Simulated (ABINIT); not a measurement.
**LiTaO3: band-structure run (part 4 of 4)**

LiTaO3 (R3c, 10 atoms in the cell); Kohn-Sham DFT of a periodic cell, PBE, JTH PAW PBE v2.0, no spin polarisation (ABINIT 10.8.3); cutoff 625.86 eV, 6×6×6 k-mesh, fermi-dirac of 0.05 eV. The structure derives from an entry of the Crystallography Open Database.

Geometry of the input (Å; fractional positions):
```
2.5770  1.4878  4.5943
-2.5770  1.4878  4.5943
0.0000  -2.9757  4.5943
Ta 0.4991  0.4991  0.4991
Ta 0.9991  0.9991  0.9991
O  0.1363  0.7736  0.3807
O  0.7736  0.3807  0.1363
O  0.3807  0.1363  0.7736
O  0.8807  0.2736  0.6363
O  0.6363  0.8807  0.2736
O  0.2736  0.6363  0.8807
Li 0.2192  0.2192  0.2192
Li 0.7192  0.7192  0.7192
```

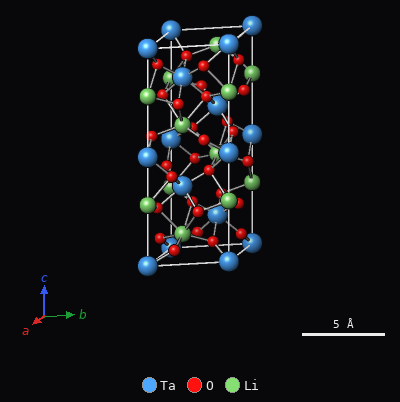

*The structure as given in the input (ball-and-stick view of the cell 3 times as large as that of the calculation, set on its symmetry axes, seen slightly off an axis).*

Log, continued:
```
 -outvars: echo values of variables after computation  --------
            acell      1.0000000000E+00  1.0000000000E+00  1.0000000000E+00 Bohr
           etotal1    -2.3041267218E+02
            fcart1    -1.0828927517E-19 -7.3595760665E-20  5.6691750673E-03
                      -1.0828927517E-19 -7.3595760665E-20  5.6691750673E-03
                      -4.6636779249E-03 -2.1036099634E-03 -1.5795315787E-03
                       5.1005929453E-04  5.0906685397E-03 -1.5795315787E-03
                       4.1536186303E-03 -2.9870585764E-03 -1.5795315787E-03
                      -5.1005929453E-04  5.0906685397E-03 -1.5795315787E-03
                      -4.1536186303E-03 -2.9870585764E-03 -1.5795315787E-03
                       4.6636779249E-03 -2.1036099634E-03 -1.5795315787E-03
                      -2.7303323875E-20  2.0789638705E-19 -9.3058033123E-04
                       8.1116893374E-20 -8.9440474482E-21 -9.3058033123E-04
            rprim      4.8698242232E+00  2.8115943261E+00  8.6820317252E+00
                      -4.8698242232E+00  2.8115943261E+00  8.6820317252E+00
                       0.0000000000E+00 -5.6231886523E+00  8.6820317252E+00
           strten1    -1.8227090569E-04 -1.8227090501E-04 -1.7519174668E-04
                       9.8251464559E-14  0.0000000000E+00  0.0000000000E+00
           xangst     -5.4011098235E-18 -2.6410998307E-11  6.8790952953E+00
                       1.8875371076E-16 -5.2870051749E-11  1.3770595291E+01
                      -1.6422447889E+00  2.2080909407E-01  5.9294465960E+00
                       1.0123486793E+00  1.3118211593E+00  5.9294465960E+00
                       6.2989610958E-01 -1.5326302535E+00  5.9294465960E+00
                       1.5646513190E+00 -1.7601048336E-01  8.2266132610E+00
                      -6.2989610958E-01  1.4430330319E+00  8.2266132610E+00
                      -9.3475520937E-01 -1.2670225486E+00  8.2266132610E+00
                      -1.1233892744E-18 -1.1599449641E-11  3.0212335979E+00
                       3.5650720229E-16 -3.8058242538E-11  9.9127335932E+00
             xred      4.9910000000E-01  4.9910000000E-01  4.9910000000E-01
                       9.9910000000E-01  9.9910000000E-01  9.9910000000E-01
                       1.3630000000E-01  7.7357000000E-01  3.8073000000E-01
                       7.7357000000E-01  3.8073000000E-01  1.3630000000E-01
                       3.8073000000E-01  1.3630000000E-01  7.7357000000E-01
                       8.8073000000E-01  2.7357000000E-01  6.3630000000E-01
                       6.3630000000E-01  8.8073000000E-01  2.7357000000E-01
                       2.7357000000E-01  6.3630000000E-01  8.8073000000E-01
                       2.1920000000E-01  2.1920000000E-01  2.1920000000E-01
                       7.1920000000E-01  7.1920000000E-01  7.1920000000E-01
 Calculation completed.
```

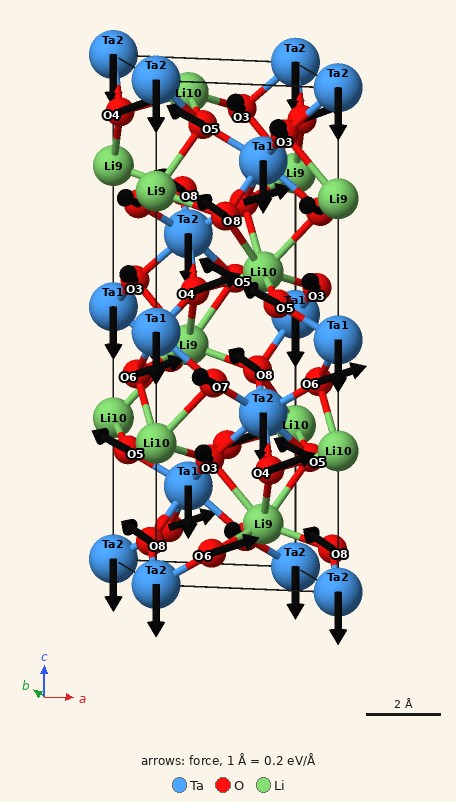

*Forces on the atoms as black arrows (ball-and-stick view of the cell 3 times as large as that of the calculation, set on its symmetry axes, seen slightly off an axis; atoms are numbered from 1 in the order of the input).*

The largest act on Ta1, Ta2 (0.29 eV/Å); all 6 O atoms (0.28 eV/Å). The geometry is not a stationary point of this energy.

Time and hardware: the PBE band structure behind this (10 atoms in its input) took 6.7 min (wall time) on one thread of Arm Neoverse V2. Command: `abinit run.abi > log 2>&1`. The host was shared with other jobs.
